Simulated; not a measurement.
System: ZrO₂, space group P-1 (No. 2), close to C2/m, 9 atoms in the cell; a = 5.42 Å, b = 5.43 Å, c = 5.74 Å, α = 107.33°, β = 107.32°, γ = 110.93°. A Hubbard U on Zr d is varied. Method: r2SCAN, built-in PAW, no spin polarisation, no spin-orbit coupling, 5×5×5 k mesh in the self-consistent step, 500 eV cutoff, Fermi-Dirac smearing of 0.05 eV.

How will the gap change from U = 0 to 8 eV?

Answer. The gap goes from 4.62 eV at U = 0 eV to 5.67 eV at U = 8 eV. For each eV of U it grows by 0.20 eV at first and by 0.00 eV at the end.

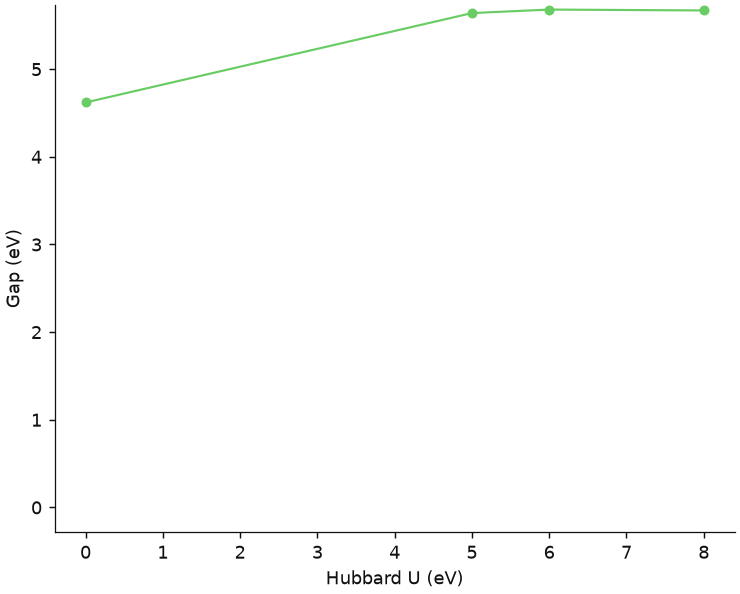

Band gap on the k mesh against U.

| U (eV) | gap (eV) |
| --- | --- |
| 0 | 4.62 |
| 5 | 5.64 |
| 6 | 5.68 |
| 8 | 5.67 |

Odd divisions of the mesh miss points on the zone boundary, where band edges often lie, so the gap on the mesh can be too wide. The PAW data sets were made with another functional. The usual form of ZrO2 is monoclinic. LDA, GGA and most meta-GGA functionals understate gaps. The size of a U depends on the program's projectors, so values don't carry over to other programs.

Cost: 4 timed runs behind this (inputs of 9 atoms) took 36 to 65 s of wall time each, on 4 threads of Arm Neoverse N1 or Arm Neoverse V1. Launch command: `dft run input.yaml --threads 4 --pin off --max-ram 11264MiB --backend cpu --events-out ev --progress --plain --runs-dir out`. The hosts were shared, so the times are rough. The program was a development build.
